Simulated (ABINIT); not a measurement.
# CdSe (Cadmoselite) (P6_3mc) in ABINIT: a series of runs

Aim: see how the results for CdSe (Cadmoselite) move with the level of theory and the settings. Levels: PBE, LDA. Tasks: single point.

All numbers are computed with ABINIT 10.8.3 (patched build); they aren't measurements. Logs are shortened: lines on timing, memory, paths and dates and some standing lists are left out, and cuts for length are marked. The log counts tension as positive stress, the text compression.

**The experiment to reproduce.**

From a printed reference work, data compilation, for a bulk crystal of CdSe at 2 K: band gap 1.841 eV.

How close the calculation comes is told below.

### 1 The crystal as given

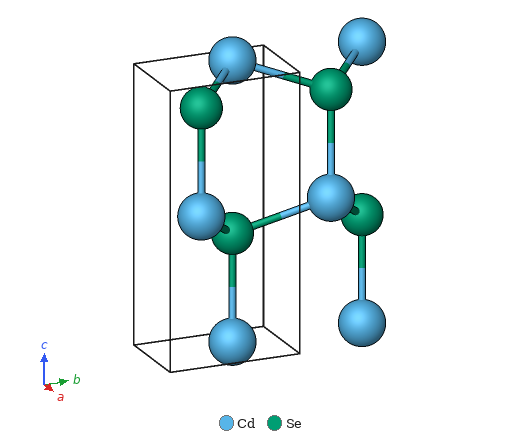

The structure, seen slightly off an axis (cadmium blue, selenium teal).

### 2 Single point, PBE

Contents of run.abi:

```
pp_dirpath "./"
pseudos "Cd.GGA_PBE-JTH.xml, Se.GGA_PBE-JTH.xml"

acell 8.1258223359 8.1258223359 13.2658773949
rprim
     1.0000000000     0.0000000000     0.0000000000
    -0.5000000000     0.8660254038     0.0000000000
     0.0000000000     0.0000000000     1.0000000000
ntypat 2
znucl 48 34
natom 4
typat 1 1 2 2
xcart
     4.0629111684     2.3457228563     6.6329386974
    -0.0000000004     4.6914457133     0.0000000000
     4.0629111684     2.3457228563    11.7403014945
    -0.0000000004     4.6914457133     5.1073627970

ecut 17.0
pawecutdg 34.0

kptopt 1
ngkpt 6 6 3
nshiftk 1
shiftk 0.0 0.0 0.0

ixc 11

nband 22
occopt 3
tsmear 0.05 eV

nstep 100
tolvrs 1.0e-9

iomode 3
prtwf 0
prtden 0
prteig 0
prtebands 0
enunit 1
prtvol 2
```

Potentials or basis: JTH PAW PBE v2.0.

Started as:

```bash
abinit run.abi > log 2>&1
```

run.abo:

```text
.Version 10.8.3 of ABINIT
 Symmetries : space group P6_3 m c (#186); Bravais hP (primitive hexag.)
================================================================================
 Values of the parameters that define the memory need of the present run
     intxc =       0    ionmov =       0      iscf =      17    lmnmax =      18
     lnmax =       6     mgfft =      50  mpssoang =       3    mqgrid =    3483
     natom =       4  nloc_mem =       2    nspden =       1   nspinor =       1
    nsppol =       1      nsym =      12    n1xccc =       1    ntypat =       2
    occopt =       3   xclevel =       2
       mpw =        2563          nfft =       51200          nkpt =          14
 PAW method is used; the additional fine FFT grid is defined by:
   mgfftf=        72    nfftf =    145800
================================================================================
================================================================================

--------------------------------------------------------------------------------
------------- Echo of variables that govern the present computation ------------
--------------------------------------------------------------------------------
 -outvars: echo values of preprocessed input variables --------
            acell      8.1258223359E+00  8.1258223359E+00  1.3265877395E+01 Bohr
              amu      1.12411000E+02  7.89600000E+01
             ecut      1.70000000E+01 Hartree
           enunit           1
              ixc          11
         kptrlatt        6    0    0      0    6    0      0    0    3
          kptrlen      3.97976322E+01
            natom           4
            nband          22
            ngfft          32      32      50
          ngfftdg          45      45      72
             nkpt          14
            nstep         100
             nsym          12
           ntypat           2
           occopt           3
        pawecutdg      3.40000000E+01 Hartree
         pawxcdev           0
           prtden           0
        prtebands           0
           prteig           0
           prtvol           2
            prtwf           0
            rprim      1.0000000000E+00  0.0000000000E+00  0.0000000000E+00
                      -5.0000000000E-01  8.6602540380E-01  0.0000000000E+00
                       0.0000000000E+00  0.0000000000E+00  1.0000000000E+00
          spgroup         186
           tolvrs      1.00000000E-09
           tsmear      1.83746611E-03 Hartree
            typat      1  1  2  2
           useylm           1
           xangst      2.1499999986E+00  1.2413030779E+00  3.5099999976E+00
                       1.3229717755E-11  2.4826061559E+00  0.0000000000E+00
                       2.1499999986E+00  1.2413030779E+00  6.2126999958E+00
                       1.3229717755E-11  2.4826061559E+00  2.7026999982E+00
            xcart      4.0629111680E+00  2.3457228565E+00  6.6329386975E+00
                       2.5000543281E-11  4.6914457131E+00  0.0000000000E+00
                       4.0629111680E+00  2.3457228565E+00  1.1740301495E+01
                       2.5000543281E-11  4.6914457131E+00  5.1073627971E+00
             xred      6.6666666667E-01  3.3333333333E-01  5.0000000000E-01
                       3.3333333333E-01  6.6666666666E-01  0.0000000000E+00
                       6.6666666667E-01  3.3333333333E-01  8.8500000000E-01
                       3.3333333333E-01  6.6666666666E-01  3.8500000000E-01
            znucl       48.00000   34.00000

================================================================================

 chkinp: Checking input parameters for consistency.

================================================================================
== DATASET  1 ==================================================================

--- !DatasetInfo
iteration_state: {dtset: 1, }
dimensions: {natom: 4, nkpt: 14, mband: 22, nsppol: 1, nspinor: 1, nspden: 1, mpw: 2563, }
cutoff_energies: {ecut:  17.0, pawecutdg:  34.0, }
electrons: {nelect:   3.60000000E+01, charge:   0.00000000E+00, occopt:   3.00000000E+00, tsmear:   1.83746611E-03, }
meta: {optdriver: 0, ionmov: 0, optcell: 0, iscf: 17, paral_kgb: 0, }
...

 Exchange-correlation functional for the present dataset will be:
  GGA: Perdew-Burke-Ernzerhof functional - ixc=11
  J.P.Perdew, K.Burke, M.Ernzerhof, PRL 77, 3865 (1996)

 Real(R)+Recip(G) space primitive vectors, cartesian coordinates (Bohr,Bohr^-1):
[... 186 lines left out ...]

 cartesian forces (hartree/bohr) at end:
    1      0.00000000000000     0.00000000000000     0.00554103310932
    2     -0.00000000000000    -0.00000000000000     0.00554103310932
    3      0.00000000000000     0.00000000000000    -0.00554103310932
    4     -0.00000000000000    -0.00000000000000    -0.00554103310932
 frms,max,avg= 3.1991170E-03 5.5410331E-03   0.000E+00  0.000E+00 -1.802E-07 h/b

 cartesian forces (eV/Angstrom) at end:
    1      0.00000000000000     0.00000000000000     0.28493137862901
    2     -0.00000000000000    -0.00000000000000     0.28493137862901
    3      0.00000000000000     0.00000000000000    -0.28493137862901
    4     -0.00000000000000    -0.00000000000000    -0.28493137862901
 frms,max,avg= 1.6450521E-01 2.8493138E-01   0.000E+00  0.000E+00 -9.267E-06 e/A
 length scales=  8.125822335900  8.125822335900 13.265877394900 bohr
              =  4.299999997088  4.299999997088  7.019999995252 angstroms
 Fermi (or HOMO) energy (eV) =   1.86386   Average Vxc (eV)=  -8.75995
 Eigenvalues (   eV  ) for nkpt=  14  k points:
 kpt#   1, nband= 22, wtk=  0.00926, kpt=  0.0000  0.0000  0.0000 (reduced coord)
 -11.11049  -10.74056   -6.44707   -6.44707   -6.39166   -6.39166   -6.38592   -6.09132
  -6.09132   -6.02553   -6.02553   -5.74425   -2.75465    0.76981    0.76981    1.47690
   1.48936    1.48936    2.18247    3.59645    7.36878    7.36878
 kpt#   2, nband= 22, wtk=  0.05556, kpt=  0.1667  0.0000  0.0000 (reduced coord)
 -11.02539  -10.69984   -6.41269   -6.39896   -6.35115   -6.34800   -6.33848   -6.10618
  -6.09179   -6.05194   -6.02040   -5.69956   -2.59400   -0.31259    0.06545    0.43551
   1.27218    1.28879    3.49854    4.58397    6.76376    7.69294
 kpt#   3, nband= 22, wtk=  0.05556, kpt=  0.3333  0.0000  0.0000 (reduced coord)
 -10.84025  -10.62991   -6.35482   -6.34613   -6.25971   -6.22875   -6.16967   -6.13044
  -6.07358   -6.04506   -6.00888   -5.61833   -2.48313   -1.59052   -1.15502   -0.12459
   0.72040    0.85212    4.48687    4.90362    6.59092    7.32278
 kpt#   4, nband= 22, wtk=  0.02778, kpt=  0.5000  0.0000  0.0000 (reduced coord)
 -10.72970  -10.61148   -6.33378   -6.33348   -6.21736   -6.16163   -6.15457   -6.12855
  -6.05148   -6.00097   -5.79309   -5.66810   -2.74791   -2.23301   -1.07819   -0.37236
   0.24835    0.65314    4.70720    4.79209    6.29625    7.63154
 kpt#   5, nband= 22, wtk=  0.05556, kpt=  0.1667  0.1667  0.0000 (reduced coord)
[... 24 lines left out ...]
 -10.69511  -10.63578   -6.32581   -6.30230   -6.25764   -6.24319   -6.12762   -6.09578
  -6.04334   -6.01908   -5.76918   -5.70751   -2.83115   -2.56438   -0.33475   -0.14032
   0.36779    0.44410    4.24905    4.80899    6.35540    6.58026
 kpt#  12, nband= 22, wtk=  0.11111, kpt=  0.1667  0.1667  0.3333 (reduced coord)
 -10.82498  -10.70239   -6.35199   -6.33701   -6.29771   -6.29558   -6.19353   -6.12985
  -6.06305   -6.05340   -6.00674   -5.81290   -2.12201   -1.51215   -0.39918   -0.04416
   0.45028    0.70525    4.76452    5.58451    6.57152    6.62671
 kpt#  13, nband= 22, wtk=  0.22222, kpt=  0.3333  0.1667  0.3333 (reduced coord)
 -10.69638  -10.63626   -6.31621   -6.29715   -6.25078   -6.24430   -6.12487   -6.11251
  -6.05652   -6.04189   -5.79629   -5.66885   -2.64664   -2.38055   -0.73918   -0.19941
  -0.09205    0.53139    4.85289    5.56569    6.55242    6.98588
 kpt#  14, nband= 22, wtk=  0.03704, kpt=  0.3333  0.3333  0.3333 (reduced coord)
 -10.63467  -10.63467   -6.31344   -6.24984   -6.24984   -6.23326   -6.09371   -6.08921
  -6.08921   -6.07112   -5.63254   -5.63254   -2.58816   -2.58816   -1.30215   -0.67164
   0.24175    0.24175    5.54371    5.54371    6.65182    7.76652
 Total charge density [el/Bohr^3]
)     Maximum=    7.6508E-01  at reduced coord.    0.6667    0.3333    0.5000
)Next maximum=    7.6508E-01  at reduced coord.    0.3333    0.6667    0.0000
)     Minimum=   -1.7489E-02  at reduced coord.    0.3333    0.6667    0.3889
)Next minimum=   -1.7489E-02  at reduced coord.    0.6667    0.3333    0.8889
   Integrated=    3.6000E+01

--- !EnergyTerms
iteration_state     : {dtset: 1, }
comment             : Components of total free energy in Hartree
kinetic             :  3.25045174794192E+01
hartree             :  2.98462753821108E+01
xc                  : -1.90598638903676E+01
Ewald energy        : -8.17469325269967E+01
psp_core            :  5.41282185976151E+00
local_psp           : -9.00468924639073E+01
PAW spherical_terms :  8.74154161574927E+00
internal            : -1.14348532544231E+02
'-kT*entropy'       : -9.45628033702000E-07
total_energy        : -1.14348533489859E+02
total_energy_eV     : -3.11158211145404E+03
...

--- !EnergyTermsDC
iteration_state     : {dtset: 1, }
comment             : '"Double-counting" decomposition of free energy'
band_energy         : -6.35374319893029E+00
Ewald energy        : -8.17469325269967E+01
psp_core            :  5.41282185976151E+00
xc_dc               : -3.39255045248007E+01
PAW spherical_terms :  2.26483049312167E+00
internal            : -1.14348527897844E+02
'-kT*entropy'       : -9.45628033702000E-07
total_energy_dc     : -1.14348528843473E+02
total_energy_dc_eV  : -3.11158198501943E+03
...

--- !EnergyTermsWithPAWCore
iteration_state     : {dtset: 1, }
comment             : 'Components of total free energy, including PAW core contributions'
Total energy        : -1.60496286522132E+04
Total energy DC     : -1.60496286475668E+04
Total energy (eV)   : -4.36732644359936E+05
Total energy DC (eV): -4.36732644233501E+05
...

 Cartesian components of stress tensor (hartree/bohr^3)
  sigma(1 1)= -1.18147695E-04  sigma(3 2)=  0.00000000E+00
  sigma(2 2)= -1.18147695E-04  sigma(3 1)=  0.00000000E+00
  sigma(3 3)= -4.81856615E-05  sigma(2 1)=  0.00000000E+00

-Cartesian components of stress tensor (GPa)         [Pressure=  2.7899E+00 GPa]
- sigma(1 1)= -3.47602518E+00  sigma(3 2)=  0.00000000E+00
- sigma(2 2)= -3.47602519E+00  sigma(3 1)=  0.00000000E+00
- sigma(3 3)= -1.41767110E+00  sigma(2 1)=  0.00000000E+00

== END DATASET(S) ==============================================================
================================================================================

 -outvars: echo values of variables after computation  --------
            acell      8.1258223359E+00  8.1258223359E+00  1.3265877395E+01 Bohr
           etotal     -1.1434852884E+02
            fcart      2.9823205587E-28  2.4871073895E-28  5.5410331093E-03
                      -2.3195826567E-28 -5.7394785911E-29  5.5410331093E-03
                       1.6568447548E-28  1.7218435773E-28 -5.5410331093E-03
                      -2.3195826567E-28 -3.6350031077E-28 -5.5410331093E-03
            rprim      1.0000000000E+00  0.0000000000E+00  0.0000000000E+00
                      -5.0000000000E-01  8.6602540380E-01  0.0000000000E+00
                       0.0000000000E+00  0.0000000000E+00  1.0000000000E+00
           strten     -1.1814769451E-04 -1.1814769476E-04 -4.8185661453E-05
                       0.0000000000E+00  0.0000000000E+00  0.0000000000E+00
           xangst      2.1499999986E+00  1.2413030779E+00  3.5099999976E+00
                       1.3229717755E-11  2.4826061559E+00  0.0000000000E+00
                       2.1499999986E+00  1.2413030779E+00  6.2126999958E+00
                       1.3229717755E-11  2.4826061559E+00  2.7026999982E+00
             xred      6.6666666667E-01  3.3333333333E-01  5.0000000000E-01
                       3.3333333333E-01  6.6666666666E-01  0.0000000000E+00
                       6.6666666667E-01  3.3333333333E-01  8.8500000000E-01
                       3.3333333333E-01  6.6666666666E-01  3.8500000000E-01
 Calculation completed.
```

Run time: 36 s. Hardware: 1 thread of Arm Neoverse V2, shared host; peak memory 0.15 GiB.

Results:

* Free energy: -3111.5820 eV
* Largest force: 0.285 eV/Å
* Band gap on the k mesh: 0.69 eV, direct
* Valence electrons inside the program's atomic spheres: Cd 10.45; Se 3.96

Forces in eV/Å, atoms in the order of the input:
```
Cd   0.000  0.000  0.285
Cd   0.000  0.000  0.285
Se   0.000  0.000 -0.285
Se   0.000  0.000 -0.285
```

Levels at points of the mesh, in eV from the valence-band top:
```
           k point  band 15  band 16  band 17  band 18  band 19  band 20  band 21  band 22
(0.00, 0.00, 0.00)    -0.72    -0.01     0.00     0.00     0.69     2.11     5.88     5.88
(0.50, 0.00, 0.00)    -2.57    -1.86    -1.24    -0.84     3.22     3.30     4.81     6.14
```

Caveat: the cutoff is too short for stress, so the log's stress isn't used.

(Part 1 of 2 ends here.)
